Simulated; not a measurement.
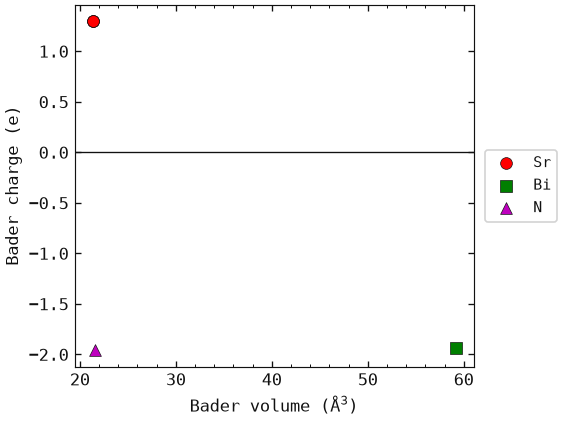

Bader charges of the atoms (positive: electrons lost), against the volumes of their basins.

System: Sr₃BiN, space group Pm-3m (No. 221), 5 atoms in the cell.

```
Sr Bi N
1.0
     5.24995    0.00000    0.00000
     0.00000    5.24995    0.00000
     0.00000    0.00000    5.24995
Sr Bi N
3 1 1
Cartesian
  2.6250 2.6250 0.0000
  0.0000 2.6250 2.6250
  2.6250 0.0000 2.6250
  0.0000 0.0000 0.0000
  2.6250 2.6250 2.6250
```

Computed with an electronic-structure code: DFT PBE, scalar-relativistic, plane waves, PAW, no spin polarisation, 8×8×8 k mesh.

Q: Which way does charge flow, and how much?

A: The Bader charges are Sr +1.30 e, Bi −1.93 e and N −1.96 e. Summed over the cell, Sr gives up most (3.9 e) and N takes most (2.0 e).

Q: Which atoms take the most room?

A: Bi has the largest basins, 59.1 Å³ on average, and Sr the smallest, 21.3 Å³.

Spin-orbit coupling is left out, which matters for Bi.

The PBE single point behind this (5 atoms in its input) took 67 s of wall time on one thread (processor not recorded). The program was a development build.
